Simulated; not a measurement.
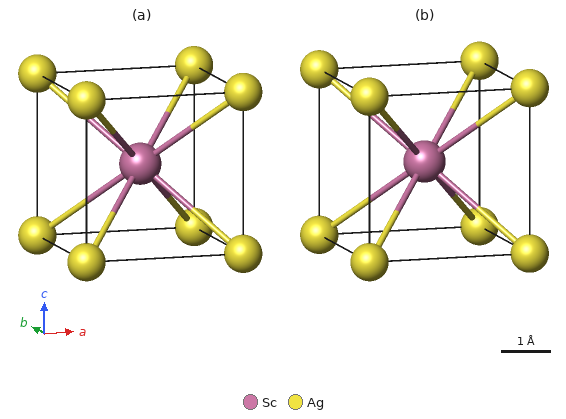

The structure of a crystal of ScAg (a generated structure, set up in Pm-3m) before (left) and after (right) a relaxation, at one scale.

Style: ball-and-stick. Shown: the cell of the calculation, slightly off an axis.

Case: Pd → Ag on all its sites, cell and atoms relaxed.

All numbers below come from DFT PBE, scalar-relativistic, plane waves, PAW.

Input file:
```yaml
crystal:
  lattice:
    - [3.360294771, 0.0, 0.0]
    - [0.0, 3.360294771, 0.0]
    - [0.0, 0.0, 3.360294771]
  atoms:
    - { symbol: Sc, position: [0.5, 0.5, 0.5] }
    - { symbol: Ag, position: [0.0, 0.0, 0.0] }
basis:
  ecutwfc: 420
kpoints:
  mp_grid: { grid: [12, 12, 12] }
hamiltonian:
  xc: pbe
scf:
  occupations: { method: gaussian, width: 0.1 }
output:
  forces: true
  stress: true
  eigenvalues: true
relax:
  adjacent_minimum: "off"
  f_tol: 0.01
  max_steps: 60
  cell: { stress_tol: 0.1 }
```

### Describe what moved and what it gained.

The atoms keep their places relative to the cell (all moves are under 0.005 Å). The drawn cell changes as follows: a = b = c 3.360 → 3.436 Å (+2.3 %); the volume changes by +6.9 %. Near-neighbour distances that change, for instance: Sc1–Sc1 3.360 → 3.436 Å, Sc1–Ag2 2.910 → 2.976 Å. The space group stays Pm-3m (No. 221). The energy falls by 25.1 meV per atom in 3 accepted moves (4 points after the start). All forces vanish by symmetry, so only the cell relaxes. Pressure: 6.44 GPa at the start and 0.08 GPa at the end. At 1 point the geometry stayed and the basis and grid were re-selected for the new cell (energy shift of 0.3 meV per atom at most each time). The run took about 18 core-seconds on a shared host.
